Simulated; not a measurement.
**Run report: ZrTi₁₄, nudged elastic band (part 1 of 3)**

ZrTi₁₄ (defect cell, 15 atoms in the cell), computed with DFT PBE, scalar-relativistic, plane waves, PAW, no spin polarisation.

The structure derives from an entry of the Crystallography Open Database. It belongs to a series of runs on one base structure; here: climbing-image band for the jump of Zr by 2.56 A. Figures and captions count atoms from 1; the log counts them from 0 in places.

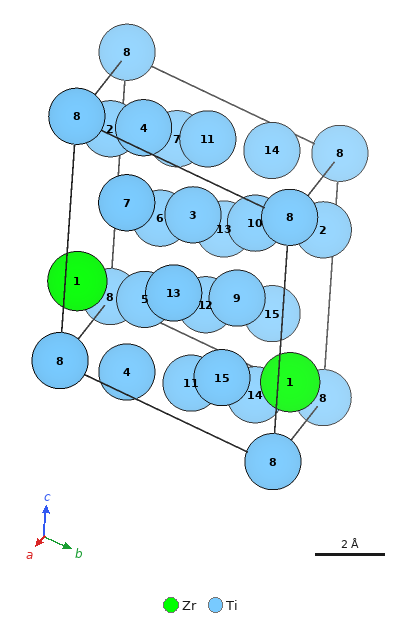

The input geometry (spheres-only view of the cell of the calculation, seen slightly off an axis; atoms are numbered from 1 in the order of the input). An atom can appear more than once, as a periodic image.

Summary:

| quantity | value |
| --- | --- |
| outcome | converged |
| barrier, forward | 0.107 eV |
| barrier, backward | 0.107 eV |
| electrons treated | 180 |
| hardware | 4 threads of Intel Xeon (Sapphire Rapids), 16 GiB of memory available, shared host |
| wall time | 10 min (CPU time 31 min) |
| peak memory | 2.8 GiB |

The order of the saddle point was not checked.

The input:
```yaml
crystal:
  lattice:
    - [-4.1120350457, -4.1120350457, -4.1120350457]
    - [-4.1120350457, 4.1120350457, 4.1120350457]
    - [4.1120350457, 4.1120350457, -4.1120350457]
  atoms:
    - { symbol: Zr, position: [0.7352061694, 0.0, 0.2647938306] }
    - { symbol: Ti, position: [0.2409822975, 0.0, 0.7590177025] }
    - { symbol: Ti, position: [0.7572075427, 0.5102339538, 0.7530264112] }
    - { symbol: Ti, position: [0.7550603726, 0.2577700618, 0.0046199983] }
    - { symbol: Ti, position: [0.4909499507, 0.2610707633, 0.2339591061] }
    - { symbol: Ti, position: [0.2531500635, 0.2577700618, 0.5027096892] }
    - { symbol: Ti, position: [0.0271116572, 0.2610707633, 0.7701208126] }
    - { symbol: Ti, position: [-0.0071133918, 0.0, 0.0071133918] }
    - { symbol: Ti, position: [0.7660408939, 0.7389292367, 0.5090500493] }
    - { symbol: Ti, position: [0.4972903108, 0.7422299382, 0.7468499365] }
    - { symbol: Ti, position: [0.5067327225, 0.5015840894, -0.0051486331] }
    - { symbol: Ti, position: [0.2469735888, 0.4897660462, 0.2427924573] }
    - { symbol: Ti, position: [0.0051486331, 0.4984159106, 0.4932672775] }
    - { symbol: Ti, position: [0.2298791874, 0.7389292367, -0.0271116572] }
    - { symbol: Ti, position: [-0.0046199983, 0.7422299382, 0.2449396274] }
basis:
  ecutwfc: 420
  xc_grid: 2
kpoints:
  mp_grid: { grid: [4, 4, 4], shift: [0.5, 0.5, 0.5] }
hamiltonian:
  xc: pbe
scf:
  occupations: { method: gaussian, width: 0.1 }
output:
  forces: true
neb:
  images: 3
  f_tol: 0.05
  max_iterations: 70
  order_check: false
  final_atoms:
    - { symbol: Zr, position: [0.514793023, 0.0, 0.485206977] }
    - { symbol: Ti, position: [0.2571128946, 0.0, 0.7428871054] }
    - { symbol: Ti, position: [0.7432676037, 0.4984161934, 0.7551485897] }
    - { symbol: Ti, position: [0.7527098507, 0.2577701952, 0.0031500706] }
    - { symbol: Ti, position: [0.4839593723, 0.2610708295, 0.24095015] }
    - { symbol: Ti, position: [0.2546201246, 0.2577701952, 0.5050603446] }
    - { symbol: Ti, position: [0.0201206795, 0.2610708295, 0.7771114572] }
    - { symbol: Ti, position: [0.0090176913, 0.0, -0.0090176913] }
    - { symbol: Ti, position: [0.75904985, 0.7389291705, 0.5160406277] }
    - { symbol: Ti, position: [0.4949396554, 0.7422298048, 0.7453798754] }
    - { symbol: Ti, position: [0.4927924904, 0.4897656084, -0.003026882] }
    - { symbol: Ti, position: [0.2448514103, 0.5015838066, 0.2567323963] }
    - { symbol: Ti, position: [0.003026882, 0.5102343916, 0.5072075096] }
    - { symbol: Ti, position: [0.2228885428, 0.7389291705, -0.0201206795] }
    - { symbol: Ti, position: [-0.0031500706, 0.7422298048, 0.2472901493] }
```

Launched with:
```bash
dft run input.yaml --threads 4 --pin off --max-ram 8192MiB --backend cpu --events-out ev --progress --plain --runs-dir out
```

What the program printed:
```
Warning: neb: disabling space-group detection — the band's intermediate images generally break the endpoint symmetry, so no spatial operation reduces the k-mesh or symmetrises the density, except that a semilocal band can use its path's symmetry ahead of convergence; time reversal is kept, so that k and −k are solved as one point where they differ and the mesh holds both, and exact exchange and, on two spinor components, a DFT+U term hold to it where the run has them: on two components no moment then forms, and a state that bears one, which a typed moment (crystal.atoms[].spin; refused beside efield: under a hybrid functional) reaches, can lie lower, under hf by electronvolts; crystal.symmetry.detect: false (a key that needs symmetry detection or time reversal refuses this as the deck is read) with time_reversal: false beside it drops time reversal too
Engine: dft, x86_64-unknown-linux-gnu
Pseudopotentials: kind: paw
Pseudopotential: Zr, paw, valence charge 12, recommended cutoff 420 eV (normal), Zr.paw
Pseudopotential: Ti, paw, valence charge 12, recommended cutoff 420 eV (normal), Ti.paw
Functional definition: PBE
  parameter kappa = 0.804
  parameter beta = 0.06672455060314922
  exchange = pbe_x(kappa = kappa, mu = beta*pi^2/3)
  correlation = pbe_c(beta = beta)
parallel-image band execution: 2 concurrent image workers
NEB image 0
Crystal: 15 atoms, lattice volume = 278.119 Å³
Basis set: ecut = 420 eV, 5425 PW (Γ), exchange–correlation on 96×96×96 points (8 copies of the dense FFT grid, shifted against one another)
Bands: 108, of which v1, the nominal top of the filled ones, is band 90 counted from 1 (89 counted from 0)
Symmetry: 1 space group operations
k-points: 32 of 64 (time reversal used)
Non-local potential: Zr, projectors of the file, l = 0: 3, l = 1: 2, l = 2: 2, l = 3: 2
Non-local potential: Ti, projectors of the file, l = 0: 3, l = 1: 2, l = 2: 3, l = 3: 1
PAW form: soft (Blöchl's): semilocal exchange-correlation on the pseudo side does not see the compensation charge
PAW one-centre angular grid: Zr, 590 points (default); XC on 64 Gauss nodes
PAW one-centre angular grid: Ti, 590 points (default); XC on 64 Gauss nodes
Initial density: superposition of atomic densities (neutral atoms: chi_scale 0, normalization atom), corrected by the library's trained network
Initial wavefunctions: pseudopotential atomic-orbital guess
Functional: x = pbe(κ = 0.804, μ = 0.2195149727645171), c = pbe(β = 0.06672455060314922)
SCF iter   1: F=—  HF=-39176.405362 eV  |F-HF|=—  |Δ(HF+E_count)|=         —  Δρ=5.74e-3  dr2=1.66e-1  ethr=1.77e-3  ⟨swp⟩=7.5  Hψ=14643  notcnv=0
preconditioner: auto → Kerker (q_TF=auto, 2.537 Å⁻¹)  [metal: Δε(μ)=0.012 eV  Ē_g=2.277 eV  σ=0.100 eV  W_gap=0.07  n_scr=78 (ndim 8)  ℏωp=17.2 eV  f_vac=0.000  D(μ)=22.63/eV (n_scr^D=248)]
SCF iter   2: F=—  HF=-39176.392829 eV  |F-HF|=—  |Δ(HF+E_count)|=   1.25e-2  Δρ=3.16e-3  dr2=5.44e-2  ethr=9.21e-5  ⟨swp⟩=1.7  Hψ=4073  notcnv=0
SCF iter   3: F=—  HF=-39176.386736 eV  |F-HF|=—  |Δ(HF+E_count)|=   6.09e-3  Δρ=6.80e-4  dr2=4.68e-3  ethr=3.02e-5  ⟨swp⟩=2.0  Hψ=4219  notcnv=0
SCF iter   4: F=—  HF=-39176.385994 eV  |F-HF|=—  |Δ(HF+E_count)|=   7.43e-4  Δρ=2.92e-4  dr2=6.89e-4  ethr=2.60e-6  ⟨swp⟩=2.1  Hψ=4261  notcnv=0
SCF iter   5: F=—  HF=-39176.385884 eV  |F-HF|=—  |Δ(HF+E_count)|=   1.09e-4  Δρ=1.52e-4  dr2=1.30e-4  ethr=3.83e-7  ⟨swp⟩=2.0  Hψ=4246  notcnv=0
SCF iter   6: F=—  HF=-39176.385872 eV  |F-HF|=—  |Δ(HF+E_count)|=   1.23e-5  Δρ=4.60e-5  dr2=1.08e-5  ethr=7.22e-8  ⟨swp⟩=2.0  Hψ=4252  notcnv=0
SCF iter   7: F=—  HF=-39176.385658 eV  |F-HF|=—  |Δ(HF+E_count)|=   2.14e-4  Δρ=1.34e-5  dr2=7.26e-7  ethr=6.00e-9  ⟨swp⟩=2.1  Hψ=4346  notcnv=0
SCF iter   8: F=-39176.385658 eV  HF=-39176.385658 eV  |F-HF|=2.11e-8  |Δ(HF+E_count)|=   2.01e-7  Δρ=4.34e-6  dr2=7.79e-8  ethr=5.56e-11  ⟨swp⟩=4.2  Hψ=10505  notcnv=0
SCF 1 converged in 8 iterations: F = -39176.385658 eV  dr2 = 7.79e-8
  greatest PAW one-centre occupation: 0.999 electrons in one spin orbital (limit 2), on the Ti atom at site 7 (counted from 0), in its partial waves of l = 0
NSCF: frozen V_eff on 32 k-points
NEB image 4
SCF iter   1: F=—  HF=-39176.405293 eV  |F-HF|=—  |Δ(HF+E_count)|=         —  Δρ=5.74e-3  dr2=1.66e-1  ethr=1.77e-3  ⟨swp⟩=7.4  Hψ=14655  notcnv=0
SCF iter   2: F=—  HF=-39176.392811 eV  |F-HF|=—  |Δ(HF+E_count)|=   1.25e-2  Δρ=3.16e-3  dr2=5.44e-2  ethr=9.22e-5  ⟨swp⟩=1.8  Hψ=4064  notcnv=0
SCF iter   3: F=—  HF=-39176.386726 eV  |F-HF|=—  |Δ(HF+E_count)|=   6.08e-3  Δρ=6.80e-4  dr2=4.68e-3  ethr=3.02e-5  ⟨swp⟩=2.0  Hψ=4218  notcnv=0
SCF iter   4: F=—  HF=-39176.385983 eV  |F-HF|=—  |Δ(HF+E_count)|=   7.43e-4  Δρ=2.91e-4  dr2=6.89e-4  ethr=2.60e-6  ⟨swp⟩=2.1  Hψ=4261  notcnv=0
SCF iter   5: F=—  HF=-39176.385874 eV  |F-HF|=—  |Δ(HF+E_count)|=   1.09e-4  Δρ=1.52e-4  dr2=1.30e-4  ethr=3.83e-7  ⟨swp⟩=2.0  Hψ=4248  notcnv=0
SCF iter   6: F=—  HF=-39176.385864 eV  |F-HF|=—  |Δ(HF+E_count)|=   1.02e-5  Δρ=4.59e-5  dr2=1.07e-5  ethr=7.20e-8  ⟨swp⟩=2.0  Hψ=4249  notcnv=0
SCF iter   7: F=—  HF=-39176.385657 eV  |F-HF|=—  |Δ(HF+E_count)|=   2.07e-4  Δρ=1.33e-5  dr2=7.21e-7  ethr=5.96e-9  ⟨swp⟩=2.1  Hψ=4353  notcnv=0
SCF iter   8: F=-39176.385658 eV  HF=-39176.385658 eV  |F-HF|=2.07e-8  |Δ(HF+E_count)|=   1.99e-7  Δρ=4.33e-6  dr2=7.73e-8  ethr=5.56e-11  ⟨swp⟩=4.2  Hψ=10497  notcnv=0
SCF 2 converged in 8 iterations: F = -39176.385658 eV  dr2 = 7.73e-8
  greatest PAW one-centre occupation: 0.999 electrons in one spin orbital (limit 2), on the Ti atom at site 1 (counted from 0), in its partial waves of l = 0
NSCF: frozen V_eff on 32 k-points
NEB end point (image 0): max|allowed force component| = 4.813e-3 eV/Å (the criterion of neb.relax_end_points is 1.000e-2)
NEB end point (image 4): max|allowed force component| = 4.812e-3 eV/Å (the criterion of neb.relax_end_points is 1.000e-2)
NEB image 1
SCF iter   1: F=—  HF=-39176.215081 eV  |F-HF|=—  |Δ(HF+E_count)|=         —  Δρ=6.13e-3  dr2=1.82e-1  ethr=1.77e-3  ⟨swp⟩=7.4  Hψ=14395  notcnv=0
preconditioner: auto → Kerker (q_TF=auto, 2.537 Å⁻¹)  [metal: Δε(μ)=0.012 eV  Ē_g=2.258 eV  σ=0.100 eV  W_gap=0.07  n_scr=78 (ndim 8)  ℏωp=17.2 eV  f_vac=0.000  D(μ)=23.82/eV (n_scr^D=320)]
SCF iter   2: F=—  HF=-39176.204818 eV  |F-HF|=—  |Δ(HF+E_count)|=   1.03e-2  Δρ=3.13e-3  dr2=4.28e-2  ethr=1.01e-4  ⟨swp⟩=1.2  Hψ=4008  notcnv=0
SCF iter   3: F=—  HF=-39176.201640 eV  |F-HF|=—  |Δ(HF+E_count)|=   3.18e-3  Δρ=7.02e-4  dr2=2.95e-3  ethr=2.38e-5  ⟨swp⟩=2.0  Hψ=4154  notcnv=0
SCF iter   4: F=—  HF=-39176.201246 eV  |F-HF|=—  |Δ(HF+E_count)|=   3.94e-4  Δρ=2.20e-4  dr2=3.71e-4  ethr=1.64e-6  ⟨swp⟩=2.0  Hψ=4262  notcnv=0
SCF iter   5: F=—  HF=-39176.201188 eV  |F-HF|=—  |Δ(HF+E_count)|=   5.74e-5  Δρ=1.10e-4  dr2=6.72e-5  ethr=2.06e-7  ⟨swp⟩=2.0  Hψ=4265  notcnv=0
SCF iter   6: F=—  HF=-39176.200976 eV  |F-HF|=—  |Δ(HF+E_count)|=   2.12e-4  Δρ=3.97e-5  dr2=7.56e-6  ethr=3.74e-8  ⟨swp⟩=2.0  Hψ=4296  notcnv=0
SCF iter   7: F=—  HF=-39176.200976 eV  |F-HF|=—  |Δ(HF+E_count)|=   3.69e-7  Δρ=1.25e-5  dr2=7.49e-7  ethr=4.20e-9  ⟨swp⟩=2.0  Hψ=4363  notcnv=0  defer=2
SCF iter   8: F=-39176.200976 eV  HF=-39176.200976 eV  |F-HF|=2.58e-8  |Δ(HF+E_count)|=   3.80e-8  Δρ=3.87e-6  dr2=5.87e-8  ethr=5.56e-11  ⟨swp⟩=4.1  Hψ=10488  notcnv=0
SCF 3 converged in 8 iterations: F = -39176.200976 eV  dr2 = 5.87e-8
  greatest PAW one-centre occupation: 0.999 electrons in one spin orbital (limit 2), on the Ti atom at site 10 (counted from 0), in its partial waves of l = 0
NEB image 2
SCF iter   1: F=—  HF=-39175.972868 eV  |F-HF|=—  |Δ(HF+E_count)|=         —  Δρ=6.69e-3  dr2=1.56e-1  ethr=1.77e-3  ⟨swp⟩=7.3  Hψ=14554  notcnv=0
preconditioner: auto → Kerker (q_TF=auto, 2.537 Å⁻¹)  [metal: Δε(μ)=0.013 eV  Ē_g=2.246 eV  σ=0.100 eV  W_gap=0.07  n_scr=78 (ndim 8)  ℏωp=17.2 eV  f_vac=0.000  D(μ)=23.44/eV (n_scr^D=320)]
SCF iter   2: F=—  HF=-39175.964656 eV  |F-HF|=—  |Δ(HF+E_count)|=   8.21e-3  Δρ=3.40e-3  dr2=3.30e-2  ethr=8.64e-5  ⟨swp⟩=1.2  Hψ=4008  notcnv=0
SCF iter   3: F=—  HF=-39175.963052 eV  |F-HF|=—  |Δ(HF+E_count)|=   1.60e-3  Δρ=7.79e-4  dr2=2.57e-3  ethr=1.83e-5  ⟨swp⟩=2.0  Hψ=4031  notcnv=0
SCF iter   4: F=—  HF=-39175.962791 eV  |F-HF|=—  |Δ(HF+E_count)|=   2.61e-4  Δρ=2.05e-4  dr2=2.21e-4  ethr=1.43e-6  ⟨swp⟩=2.0  Hψ=4220  notcnv=0
SCF iter   5: F=—  HF=-39175.962765 eV  |F-HF|=—  |Δ(HF+E_count)|=   2.66e-5  Δρ=9.84e-5  dr2=5.24e-5  ethr=1.23e-7  ⟨swp⟩=2.0  Hψ=4552  notcnv=0
SCF iter   6: F=—  HF=-39175.962557 eV  |F-HF|=—  |Δ(HF+E_count)|=   2.08e-4  Δρ=2.76e-5  dr2=2.57e-6  ethr=2.91e-8  ⟨swp⟩=2.0  Hψ=4260  notcnv=0
SCF iter   7: F=—  HF=-39175.962557 eV  |F-HF|=—  |Δ(HF+E_count)|=   2.77e-8  Δρ=7.89e-6  dr2=2.22e-7  ethr=1.43e-9  ⟨swp⟩=2.0  Hψ=4502  notcnv=0
SCF iter   8: F=-39175.962557 eV  HF=-39175.962557 eV  |F-HF|=2.92e-8  |Δ(HF+E_count)|=   4.31e-9  Δρ=2.68e-6  dr2=3.57e-8  ethr=5.56e-11  ⟨swp⟩=4.1  Hψ=9768  notcnv=0
SCF 4 converged in 8 iterations: F = -39175.962557 eV  dr2 = 3.57e-8
  greatest PAW one-centre occupation: 0.999 electrons in one spin orbital (limit 2), on the Ti atom at site 11 (counted from 0), in its partial waves of l = 0
NEB image 3
SCF iter   1: F=—  HF=-39176.215058 eV  |F-HF|=—  |Δ(HF+E_count)|=         —  Δρ=6.13e-3  dr2=1.82e-1  ethr=1.77e-3  ⟨swp⟩=7.5  Hψ=14412  notcnv=0
SCF iter   2: F=—  HF=-39176.204810 eV  |F-HF|=—  |Δ(HF+E_count)|=   1.02e-2  Δρ=3.13e-3  dr2=4.28e-2  ethr=1.01e-4  ⟨swp⟩=1.2  Hψ=4007  notcnv=0
SCF iter   3: F=—  HF=-39176.201647 eV  |F-HF|=—  |Δ(HF+E_count)|=   3.16e-3  Δρ=7.01e-4  dr2=2.95e-3  ethr=2.38e-5  ⟨swp⟩=2.0  Hψ=4157  notcnv=0
SCF iter   4: F=—  HF=-39176.201256 eV  |F-HF|=—  |Δ(HF+E_count)|=   3.91e-4  Δρ=2.21e-4  dr2=3.71e-4  ethr=1.64e-6  ⟨swp⟩=2.0  Hψ=4263  notcnv=0
SCF iter   5: F=—  HF=-39176.201198 eV  |F-HF|=—  |Δ(HF+E_count)|=   5.84e-5  Δρ=1.10e-4  dr2=6.72e-5  ethr=2.06e-7  ⟨swp⟩=2.0  Hψ=4267  notcnv=0
SCF iter   6: F=—  HF=-39176.200978 eV  |F-HF|=—  |Δ(HF+E_count)|=   2.20e-4  Δρ=3.96e-5  dr2=7.56e-6  ethr=3.73e-8  ⟨swp⟩=2.0  Hψ=4297  notcnv=0
SCF iter   7: F=—  HF=-39176.200978 eV  |F-HF|=—  |Δ(HF+E_count)|=   3.63e-7  Δρ=1.25e-5  dr2=7.39e-7  ethr=4.20e-9  ⟨swp⟩=2.0  Hψ=4354  notcnv=0  defer=2
SCF iter   8: F=-39176.200978 eV  HF=-39176.200978 eV  |F-HF|=2.63e-8  |Δ(HF+E_count)|=   3.86e-8  Δρ=3.88e-6  dr2=5.92e-8  ethr=5.56e-11  ⟨swp⟩=4.1  Hψ=10488  notcnv=0
SCF 5 converged in 8 iterations: F = -39176.200978 eV  dr2 = 5.92e-8
NEB iter   1: max|band force component| = 4.357e-1 eV/Å  barrier→ = 0.4231 eV  barrier← = 0.4231 eV  CI = image 2  Δτ_max = 0.1426 Å  (40 SCF iters)
NEB image 1
Initial density: handed on by an earlier stage of this run
Initial wavefunctions: those handed on with the density
iter 1 solved again at ethr=7.25e-4 eV; its pass at ethr=3.10e-3 eV (dr2=1.31e0 eV) is discarded
```
